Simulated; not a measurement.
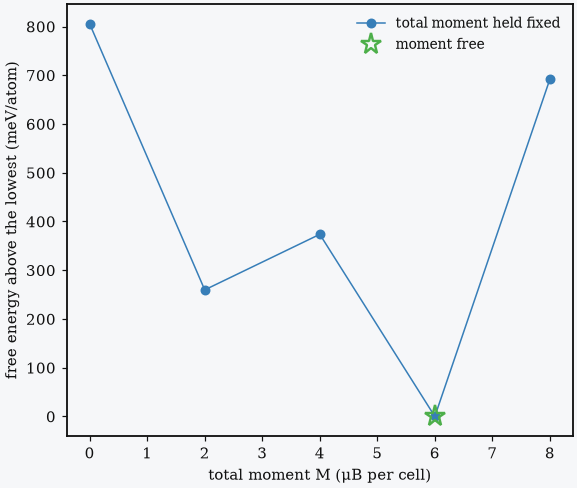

Fixed-spin-moment scan.
System: CrF3 (R-3c, 8 atoms in the cell).
Method: DFT, PBE+U, PAW, plane waves, scalar-relativistic; cutoff 420 eV, 5×5×5 k-mesh, Fermi–Dirac smearing of 0.03 eV, collinear spins, U = 3.7 eV on Cr d.

> What does the curve say about the magnetic state?

Among the held moments the energy is lowest at M = 6 μB. The best free run ends at M = 6.0 μB, at or below every held value. The curve has 2 local minima, at M = 2 and 6 μB; under a Hubbard U, a held point can also sit in a higher orbital state. Antiparallel orders weren't tried, and these are the states found from these starts; lower ones may exist.

> How far does the point at M = 0 lie above the minimum?

About 810 meV/atom. That run is non-magnetic, so this is the energy of forming the moments, not the difference to an antiparallel order, which the scan doesn't reach.

Run times: 7 timed runs behind this (inputs of 8 atoms) took 5.2 to 7.8 s of wall time each (median 6.9 s), on 2 threads (processor not recorded). The program was a development build.
